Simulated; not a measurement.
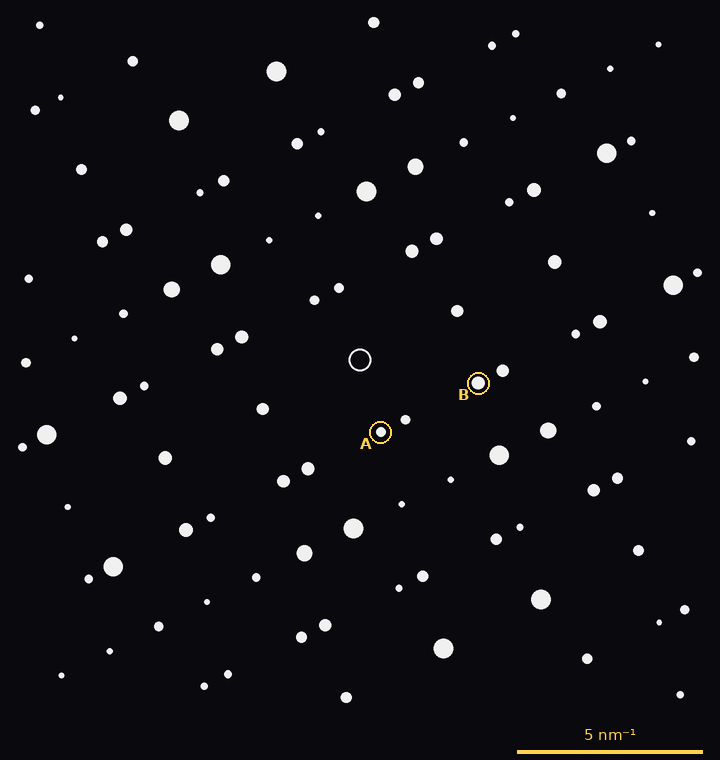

Computed electron diffraction pattern, 80 kV, single scattering only, B = 0.5 Å². Two individuals of a reflection twin are superposed (a geometric construction: whether this twin forms is not tested). Crystal: Os, space group P2_1/c (No. 14), a = 5.089 Å, b = 4.633 Å, c = 5.119 Å, β = 105.50°, zone axis [011]. Structure: coordinates from a relaxation with DFT r2SCAN, scalar-relativistic, plane waves, PAW.

```
atom  site  symmetry       x       y       z
  Os    4e         1  0.3933  0.3386  0.7965
  Os    4e         1  0.8612  0.3423  0.6382
```

In the first individual spot A is -1 0 0 and spot B is -1 -1 1.

### On which plane is the crystal twinned?

(01-1). The spot positions of the combined pattern are mirror-symmetric about the row through 0 1 -1 (d = 3.377 Å), which both individuals share, while a single individual has only symmetry 2 without that mirror line. Friedel's law adds a mirror line at right angles, along which no low-index reflection lies.

### Which other reflections coincide?

Off the common row, 4 1 -1, 4 0 0, 4 2 -2 and their kin fall on spots of the second individual; about 22 % of the first individual's visible spots are shared.

Timing: the r2SCAN cell relaxation behind this (8 atoms in its input) took 3.3 min of wall time on 4 threads (processor not recorded). The program was a development build.
